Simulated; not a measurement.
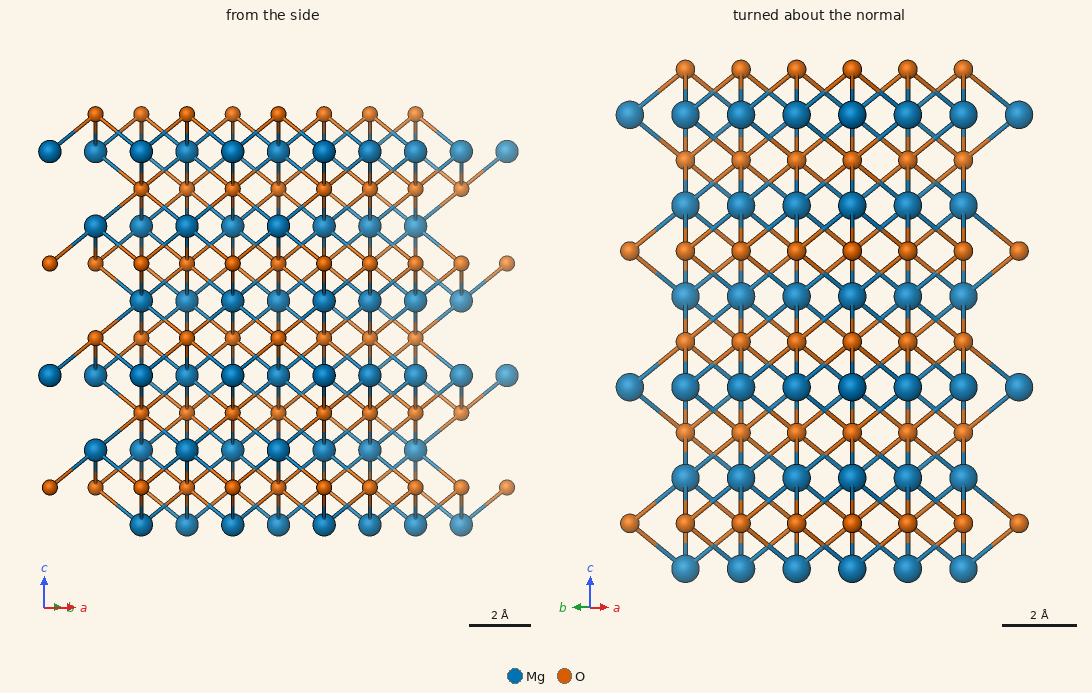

A ball-and-stick picture of a periodic slab, seen from the side and turned about the normal. The surface normal points up in side views; the vacuum is left out. 3×4 cells are drawn in the plane, with atoms at the edges repeated.

The cell holds 6 Mg, 6 O.

Question: With which atoms do the two faces end?

Answer: The top face ends in O, the bottom face in Mg. The faces differ, so the slab can carry a dipole.

Question: What is the slab's thickness, atom centre to atom centre?

Answer: About 14 Å from the lowest to the highest atom.

Question: Give the sequence of planes from the top.

Answer: Twelve planes: O / Mg / O / Mg / O / Mg / O / Mg / O / Mg / O / Mg.

Starting structure: a measured structure from the Crystallography Open Database. The crystal was then opened or pressed together across a cut. It was run through an electronic-structure code as a DFT input.

At this level of theory the run's own cell isn't at rest (forces up to 1.2 eV/Å), so its distances can differ from those at equilibrium, the more so the softer the solid.

Cost: the PBE single point behind this (12 atoms in its input) needed 8.7 s (wall time) on 2 threads of virtual AMD Turin (Zen 5), with a peak memory of 0.53 GiB. The host was shared with other jobs. The program was a development build.
